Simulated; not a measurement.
**Ti₃Ni: band-structure calculation (part 3 of 3)**

Continued. System: Ti₃Ni (Pm-3m, 4 atoms in the cell). Method: DFT r2SCAN, scalar-relativistic, plane waves, PAW, spin-polarised; cutoff 500 eV, 10×10×10 k-mesh, Gaussian smearing of 0.1 eV, collinear spins. The structure derives from a Materials Project entry.

Geometry of the input (Å; fractional positions):
```
3.9408  0.0000  0.0000
0.0000  3.9408  0.0000
0.0000  0.0000  3.9408
Ti 0.0000  0.5000  0.5000
Ti 0.5000  0.0000  0.5000
Ti 0.5000  0.5000  0.0000
Ni 0.0000  0.0000  0.0000
```

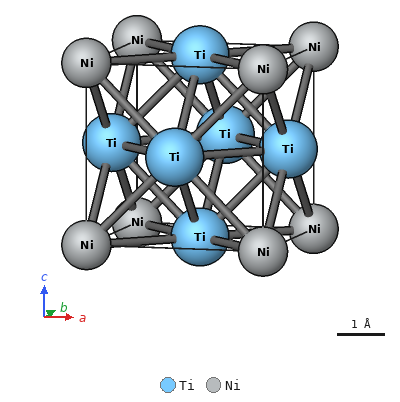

Fig. 1: The input geometry (ball-and-stick view of the cell of the calculation, seen slightly off an axis).

Output, continued
```
--- Stress (GPa, compression-positive) ---
       -1.831603       0.000000      -0.000000
       -0.000000      -1.831603       0.000000
        0.000000       0.000000      -1.831603
  P = ⅓ Tr σ = -1.8316 GPa (-18.316 kbar)
--- Band table (eV; the first three rows and the last of 112) ---
  k-point 0 ↑: bands = ["-92.4379", "-51.3286", "-51.3286", "-51.3286", "-44.7052", "-44.4984", "-44.4984", "-20.1523", "-20.1523", "-20.1523", "-19.7191", "-19.7191", "-19.7191", "-19.4820", "-19.4820", "-19.4820", "7.2896", "10.9270", "11.1533", "11.1533", "11.7030", "11.7030", "11.7030", "13.9699", "13.9699", "13.9699", "14.9003", "14.9003", "17.0685", "17.0685", "17.0685", "17.3254", "17.3254", "17.3254", "17.9908", "17.9908", "18.6099"]
  k-point 1 ↑: bands = ["-92.4379", "-51.3287", "-51.3286", "-51.3286", "-44.7007", "-44.5029", "-44.4984", "-20.1428", "-20.1428", "-20.1382", "-19.7224", "-19.7224", "-19.7207", "-19.5006", "-19.4887", "-19.4887", "7.4098", "10.9932", "11.1907", "11.2137", "11.7403", "11.7467", "11.7467", "13.9379", "13.9868", "13.9868", "14.7638", "14.9357", "16.4678", "16.4678", "17.0341", "17.0535", "17.6362", "17.6362", "17.8773", "17.9847", "18.5166"]
  k-point 2 ↑: bands = ["-92.4379", "-51.3288", "-51.3286", "-51.3286", "-44.6878", "-44.5157", "-44.4982", "-20.1163", "-20.1163", "-20.0968", "-19.7330", "-19.7330", "-19.7250", "-19.5540", "-19.5064", "-19.5064", "7.7625", "11.0798", "11.3680", "11.3762", "11.8454", "11.8737", "11.8737", "13.8455", "14.0115", "14.0115", "14.3404", "15.0463", "15.8148", "15.8148", "16.5260", "16.9463", "17.5123", "17.5123", "17.5323", "17.9498", "18.2640"]
  k-point 55 ↓: bands = ["-92.2677", "-51.1615", "-51.1615", "-51.1615", "-44.3374", "-44.3374", "-44.3374", "-20.1215", "-19.8734", "-19.8734", "-19.8734", "-19.2937", "-19.2937", "-19.2937", "-19.2299", "-19.2299", "10.4595", "11.4232", "11.4232", "11.4232", "12.8413", "12.8413", "13.9855", "13.9855", "13.9855", "14.8296", "14.8296", "14.8296", "15.5204", "15.5864", "15.5864", "15.5864", "17.1836", "17.1836", "17.1836", "17.5633", "17.5633"]
--- Löwdin populations: 4 sites ---
  site symbol       q [e]    m [muB]
     0     Ti     11.8506     0.2503
     1     Ti     11.8506     0.2503
     2     Ti     11.8506     0.2503
     3     Ni     17.7374     0.0865
  spilling = 0.013164 (of n_electrons = 54.000000)
--- Bader charges: 4 sites ---
  site symbol  charge [e]  shift [e] shared [e]    m [muB]
     0     Ti      0.6625     0.0014     0.6586     0.2480
     1     Ti      0.6625     0.0014     0.6586     0.2480
     2     Ti      0.6625     0.0014     0.6586     0.2480
     3     Ni     -1.9758     0.0042    -1.9758     0.1263
  maxima off the nuclei: 1, with 0.0116 electrons
  on the straight line to a nucleus their density falls by 6.3e-4 of itself; PAW files or a low cutoff
  can make one that falls by little (a run on other files and one at a higher cutoff tell): if they did, read the shared
  charge, to which what the maxima have on the atom's side is counted
  estimated error of the sums over rays = 3.5e-4 e
```

File bader_charges.tsv
```
# site	symbol	x_ang	y_ang	z_ang	partial_charge_e	electrons	volume_ang3	relative_density_drop	shared_charge_e	partial_wave_shift_e	spin_moment_mub
# quadrature_error_electrons = 3.5e-4
0	Ti	0.0000	1.9704	1.9704	0.66246	21.33754	13.23	-	0.65861	0.00140	0.24803
1	Ti	1.9704	0.0000	1.9704	0.66247	21.33753	13.23	-	0.65861	0.00140	0.24803
2	Ti	1.9704	1.9704	0.0000	0.66247	21.33753	13.23	-	0.65861	0.00140	0.24803
3	Ni	0.0000	0.0000	0.0000	-1.97584	29.97584	21.44	-	-1.97584	0.00420	0.12634
-	-	1.9704	1.9704	1.9704	-0.01155	0.01155	0.06	6.26e-4	-	-	0.00010
```

File populations.tsv
```
# site	symbol	l	j	q_up	q_dn
# orbitals = lowdin
# n_electrons = 54.000000
# spilling = 0.013164
0	Ti	0_3S	-	0.960363	0.959297
0	Ti	0_4S	-	0.473238	0.464101
0	Ti	1_3P	-	2.993871	2.992984
0	Ti	2_3D	-	1.622989	1.383735
1	Ti	0_3S	-	0.960363	0.959297
1	Ti	0_4S	-	0.473238	0.464101
1	Ti	1_3P	-	2.993871	2.992984
1	Ti	2_3D	-	1.622989	1.383735
2	Ti	0_3S	-	0.960363	0.959297
2	Ti	0_4S	-	0.473238	0.464101
2	Ti	1_3P	-	2.993871	2.992984
2	Ti	2_3D	-	1.622989	1.383735
3	Ni	0_3S	-	0.996690	0.996668
3	Ni	0_4S	-	0.464876	0.470356
3	Ni	1_3P	-	2.998781	2.998768
3	Ni	2_3D	-	4.451601	4.359685
```

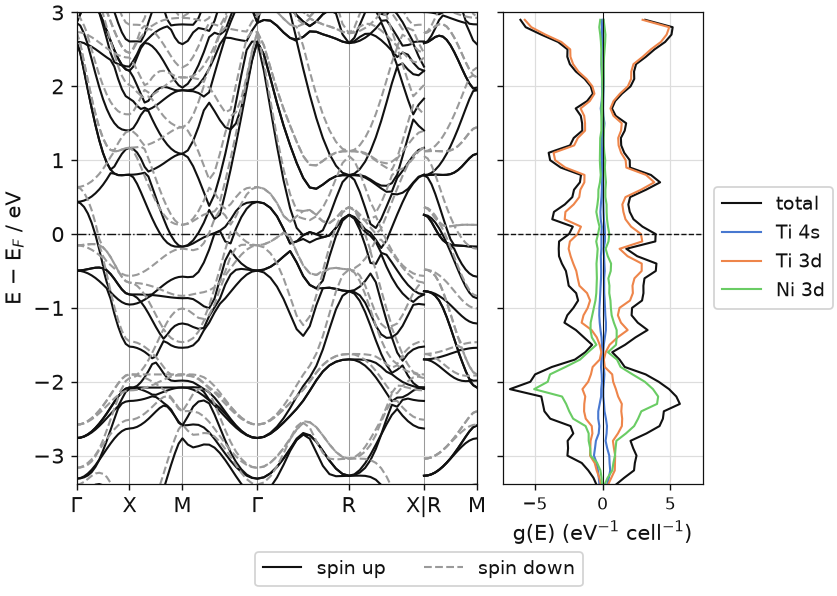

Fig. 2: Band structure along Γ–X–M–Γ–R–X|R–M and density of states (projected on Löwdin-orthogonalised atomic shells), with energies from the Fermi level. Bands cross the Fermi level: a metal at this level of theory.

Results in brief

```tsv
quantity	value
outcome	converged
space group (tolerance 0.01 Å)	Pm-3m (221)
electrons treated	54
free energy	−13358.6462 eV
Fermi energy	14.465 eV
gap on the k-point mesh	none (metallic)
net moment of the cell	0.87 μB
integrated absolute moment	0.89 μB
pressure	−1.83 GPa
largest force (length of the vector)	under 0.001 eV/Å
hardware	1 thread of Intel Xeon @ 2.50GHz (Skylake/Cascade Lake), 192 GiB of memory available, shared host
wall time	2.9 min
peak memory	0.74 GiB
```

Remarks

The electronic state found may not be the lowest one. The program warns: no lower state was ruled out.
